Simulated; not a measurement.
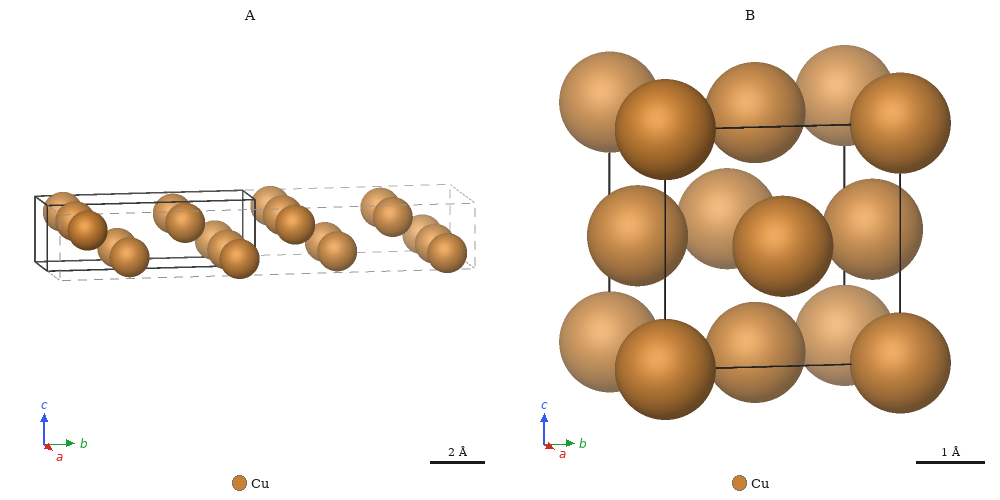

Two structures of Cu, each relaxed (cell and atoms) at zero pressure; conventional cells in solid outline, small ones repeated, each panel with its own scale. Alike in all runs: unnamed code; functional PBEsol; potentials all-electron LAPW, scalar-relativistic; basis error allowed 0.001 eV/atom; occupations fermi-dirac, width 0.05 eV; no spin polarisation; no spin-orbit coupling.

Give the type and space group of each panel.

Answer. A: 4 atoms a cell on a base-centred orthorhombic lattice, Cmcm; B: face-centred cubic (Cu type), Fm-3m.

Which of these is lowest in energy, and how far above it do the others lie?

Answer. B, then A (+160 meV/atom), static energies at zero smearing.

Collect the results in a table.

Answer.
| panel | space group | E − E(lowest) (meV/atom) | volume (Å³/atom) |
| --- | --- | --- | --- |
| B | Fm-3m | 0 | 11.3 |
| A | Cmcm | 160 | 11.9 |

The starts are database entries or structure types tried for this composition, and the most stable form need not be among them.

Timing: of two timed runs behind this (PBEsol cell relaxation), the shorter took 15 s of wall time and the longer 3.9 min, on one thread of Arm Neoverse V2 or Intel Xeon at 2.5 GHz (Skylake/Cascade Lake). The hosts were shared with other jobs. The program was a development build.
